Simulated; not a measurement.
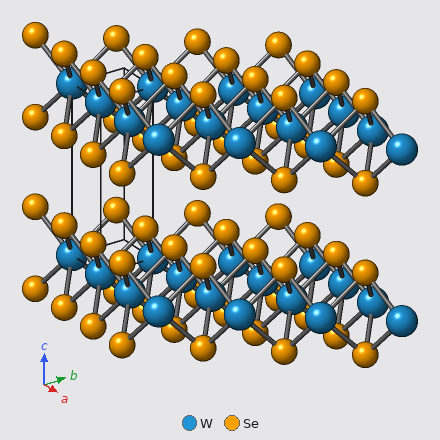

WSe₂ (space group P-6m2, No. 187). Coordinates: the end point of a relaxation with the program, DFT PBE+D3(BJ), scalar-relativistic, plane waves, PAW.

Bonds are taken as Se–W below 2.9 Å. The graph is simplified in the usual way: terminal and isolated atoms are pruned, two-connected atoms become edges.

Q: What kind of net remains, and which atoms are its nodes?

A: A binodal (3,6)-connected, two-periodic (layers) net: Se is a 3-connected node; W is a 6-connected node, in the ratio 2:1.

Q: Which named net is it?

A: It is the net of the trigonal-prismatic layers of 2H-MoS2.

Q: How do the layers lie?

A: The layers lie parallel to (001).

Q: Give the point symbol of each node (shortest cycle at each angle).

A: Se: 4^3; W: 4^3.6^12.

A run of the PBE+D3(BJ) cell relaxation behind this (3 atoms in its input) took 4.8 min (wall time) on 2 threads of Intel Xeon Platinum 8259CL (Skylake/Cascade Lake), with a peak memory of 0.56 GiB. The host was shared with other jobs. The program was a development build.
